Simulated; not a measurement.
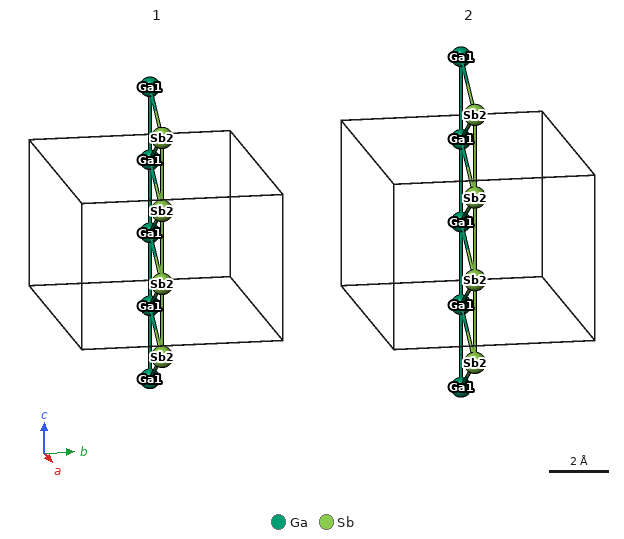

Two geometries of a wire of composition GaSb, drawn at one scale. One is the start of a relaxation, the other its converged end. Style: ball-and-stick. Shown: the 2 repeat of the cell, with the vacuum cut short, slightly off an axis.

The calculation used an electronic-structure code, DFT PBE, scalar-relativistic, plane waves, PAW. Set-up: plane-wave cutoff 420 eV; k-point mesh 1 × 1 × 25; occupations gaussian; smearing width 0.05 eV; collinear spin; cell relaxed at fixed a, b, alpha, beta, gamma; force threshold 0.01 eV/Å; at most 45 steps.

### Which geometry has the lower energy?

Structure 2 is the relaxed one. Case: strip chain of atoms. The largest moves relative to the structure's centre, 0.17 Å, are those of Ga1 and Sb2. By element the largest moves are Ga 0.17 Å, Sb 0.17 Å. Along the periodic axis the drawn cell goes c 5.134 → 5.813 Å (+13.2 %). Some distances before and after: Ga1–Sb2 2.529 → 2.902 Å, Sb2–Sb2 2.567 → 2.906 Å, Ga1–Ga1 2.567 → 2.906 Å. Over 5 accepted moves (7 points after the start) the energy falls by 1.075 eV per cell of the calculation. The largest force component goes from 3.4 to 0.00032 eV/Å. At 2 points the geometry stayed and the basis and grid were re-selected for the new cell (energy shift of 3.3 meV per cell of the calculation at most each time). The program noted that the starting moments weren't kept. The run may lie on a higher electronic state than the lowest, so the end point isn't shown to be the ground-state structure.

Limits of the set-up: the k-point mesh may be coarse for a cell with partly filled bands.

Cost: a run of the PBE cell relaxation behind this (2 atoms in its input) took 49 s on 2 threads of AMD EPYC 9R45 (Zen 5). The command was `dft run input.yaml --threads 2 --pin off --max-ram 5120MiB --backend cpu --events-out ev --progress --plain --runs-dir out`. The host was shared with other jobs. The program was a development build.
